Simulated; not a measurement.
System: BaZn2As2, space group I4/mmm, 5 atoms in the primitive cell.

Space group I4/mmm (No. 139). a = 4.108 Å, b = 4.108 Å, c = 13.622 Å, α = 90.00°, β = 90.00°, γ = 90.00°
| atom | site | symmetry | x | y | z |
| --- | --- | --- | --- | --- | --- |
| Ba | 2a | 4/mmm | 0.0000 | 0.0000 | 0.0000 |
| As | 4e | 4mm | 0.0000 | 0.0000 | 0.3614 |
| Zn | 4d | -4m2 | 0.5000 | 0.0000 | 0.2500 |

PBE, built-in PAW, no spin polarisation, no spin-orbit coupling, 9×9×9 k mesh, 420 eV cutoff, Fermi-Dirac smearing of 0.05 eV.

What will the band structure look like? The path is Γ–X–Y–Σ–Γ–Z–Σ1–N–P–Y1–Z|X–P.

A metal: 2 bands cross the Fermi level along this path. The last band that the electron count would fill rises to 0.13 eV above the Fermi level at Γ, leaving holes there, and the next band dips to 0.14 eV below it at Z, holding electrons: an overlap of 0.27 eV, small enough to call it a semimetal. Bands cross the Fermi level on Γ–X, Σ–Γ, Γ–Z, Z–Σ1 and Y1–Z, and not on X–Y, Y–Σ, Σ1–N, N–P, P–Y1 and X–P. At N the nearest levels lie 0.73 eV below and 0.96 eV above the Fermi level.

Spin-orbit coupling is left out, which matters for As. The bands overlap only a little at an even electron count, and semilocal functionals can close small gaps, so the real material need not be a metal. The cell is a database's computed one. In reduced coordinates of the cell that was run, X is (0, 0, 0.5), Y is (−0.045, 0.045, 0.5), Σ is (−0.273, 0.273, 0.273), Z is (0.5, 0.5, −0.5), Σ1 is (0.273, 0.727, −0.273), N is (0, 0.5, 0), P is (0.25, 0.25, 0.25) and Y1 is (0.5, 0.5, −0.045).

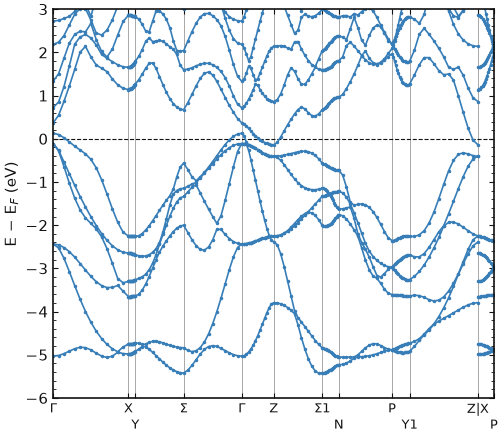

Band structure. Energies are counted from the Fermi level.

The PBE band structure behind this (5 atoms in its input) took 13 s of wall time on 2 threads of Intel Xeon 6975P-C (Granite Rapids), with a peak memory of 0.8 GiB. Launch command: `dft run input.yaml --threads 2 --pin off --max-ram 5632MiB --backend cpu --events-out ev --progress --plain --runs-dir out`. The host was shared, so the time is rough. The program was a development build.
